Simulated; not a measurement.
Here is a crystal structure:

```cif
data_structure
_symmetry_space_group_name_H-M 'P 1'
_symmetry_Int_Tables_number 1
_cell_length_a 4.0443
_cell_length_b 11.1930
_cell_length_c 4.0726
_cell_angle_alpha 90.000
_cell_angle_beta 90.000
_cell_angle_gamma 90.000
_cell_volume 184.36
loop_
_atom_site_label
_atom_site_type_symbol
_atom_site_fract_x
_atom_site_fract_y
_atom_site_fract_z
_atom_site_occupancy
Sn1 Sn 0.50000 0.62000 0.25000 1
Sn2 Sn 0.00000 0.88000 0.75000 1
S1 S 0.50000 0.84900 0.25000 1
S2 S 0.00000 0.65100 0.75000 1
Sn3 Sn 0.00000 0.12000 0.25000 1
Sn4 Sn 0.50000 0.38000 0.75000 1
S3 S 0.00000 0.34900 0.25000 1
S4 S 0.50000 0.15100 0.75000 1
```

What structure is this?

Answer. The stoichiometry is SnS. It belongs to space group Cmcm (No. 63) and has a base-centred orthorhombic lattice. Counting shared atoms by their share gives 4 Sn, 4 S, or 8 atoms. Around each Sn lie five S in a distorted square pyramidal arrangement at 2.56 to 2.89 Å. S is surrounded by five Sn in a distorted square pyramidal arrangement at 2.56 to 2.89 Å. The contacts within bonding distance build SnS layers parallel to (010).

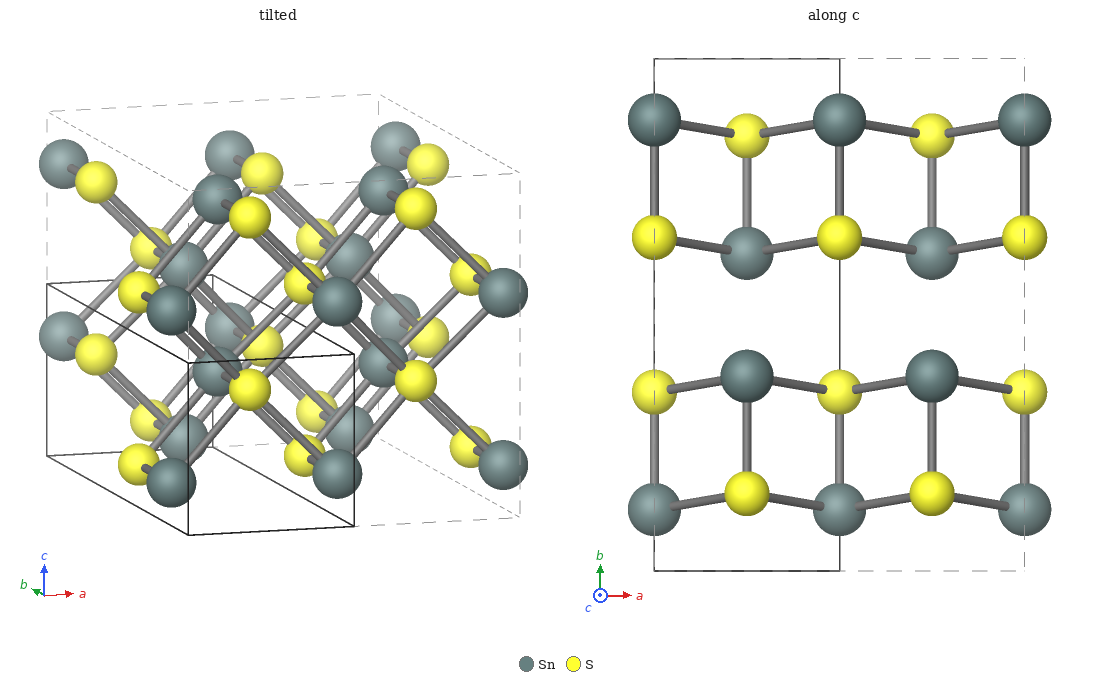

The crystal in a ball-and-stick representation, seen slightly off an axis and along the c axis. Shown are 2×1×2 repeats of the conventional unit cell, one of them outlined in solid lines.

The cell started as a measured structure from the Crystallography Open Database. The cell was then strained or its atoms displaced on purpose. A calculation with the program used it as input.

Timing: the LDA single point behind this (4 atoms in its input) took 22 s (wall time) on one thread of Intel Xeon at 2.7 GHz, with a peak memory of 0.47 GiB. Command: `dft run input.yaml --threads 1 --pin off --max-ram 2560MiB --backend cpu --events-out ev --progress --plain --runs-dir out`. The host was shared, so the time is rough. The program was a development build.
